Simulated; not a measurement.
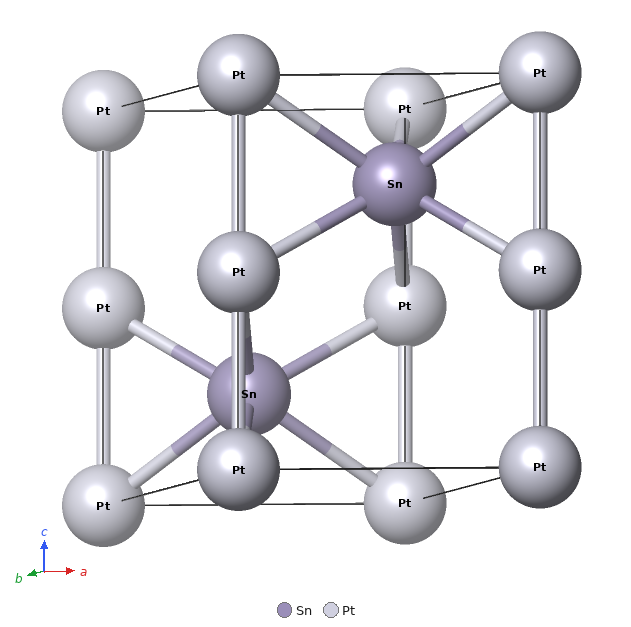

This ball-and-stick model is shown from a general direction. Thin lines show the conventional unit cell, with boundary atoms drawn in all their periodic places.

Question: Work out the formula from the picture.

Answer: SnPt. The cell holds 2 Sn, 2 Pt, counting shared atoms by their share.

Question: Which of the Bravais lattices applies?

Answer: Primitive hexagonal.

Question: Give the prototype.

Answer: Nickel arsenide (NiAs) type.

The structure comes from a structure as deposited in the Crystallography Open Database. Earlier steps of the study may have refined or changed the cell and positions. It was run through an electronic-structure code as a DFT input.

Timing: the PBE single point behind this (4 atoms in its input) took 33 s of wall time on one thread of Arm Neoverse N1, with a peak memory of 0.52 GiB. The host was shared with other jobs. The program was a development build.
